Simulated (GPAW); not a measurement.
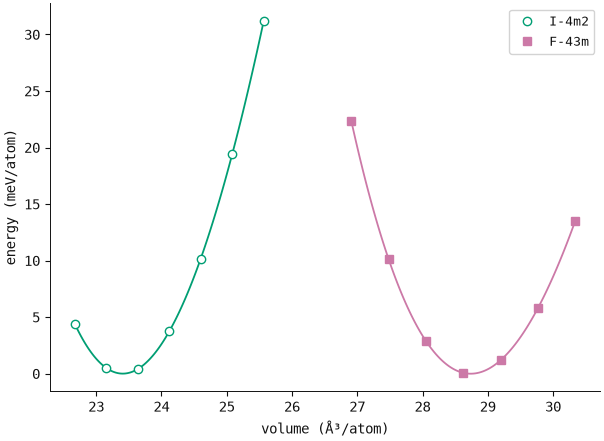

Plotted: energy against volume, with one curve for each structure, for GaSb. Each energy curve has its own zero, so the curves don't rank the structures.

How it was computed, with GPAW 26.7.0: PAW DFT in plane waves, on a grid or in atomic orbitals, no spin polarisation; energies at scaled volumes of the given cell, shape and fractions fixed, counted from the fit's minimum, third-order Birch-Murnaghan fit. Level: r2SCAN.

```json
{"setting": "k mesh", "value": "8×8×8"}
{"setting": "occupations", "value": "Fermi–Dirac"}
{"setting": "smearing width", "value": "0.05 eV"}
{"setting": "potentials", "value": "GPAW PAW data sets (gpaw data 1.2.1)"}
{"setting": "wave cutoff", "value": "600 eV"}
```

Order the curves by fitted equilibrium volume, smallest first.

I-4m2 23.407, F-43m 28.738 Å³/atom.

Order the curves by fitted bulk modulus, smallest first.

F-43m 54, I-4m2 58 GPa.

Limits of the calculation: the fit and the printed pressures may not fully agree, or the minimum may lie near the end of the range; the atomic fractions, and in a volume scan the shape, are frozen while scaling, which makes layered, chain and framework solids too stiff.

Of two timed runs behind this (r2SCAN equation of state; inputs of 2 atoms), the shorter took 4 min of wall time and the longer 8.4 min, on 1 to 4 threads or MPI ranks of Arm Neoverse V2. The hosts were shared, so the times are rough.
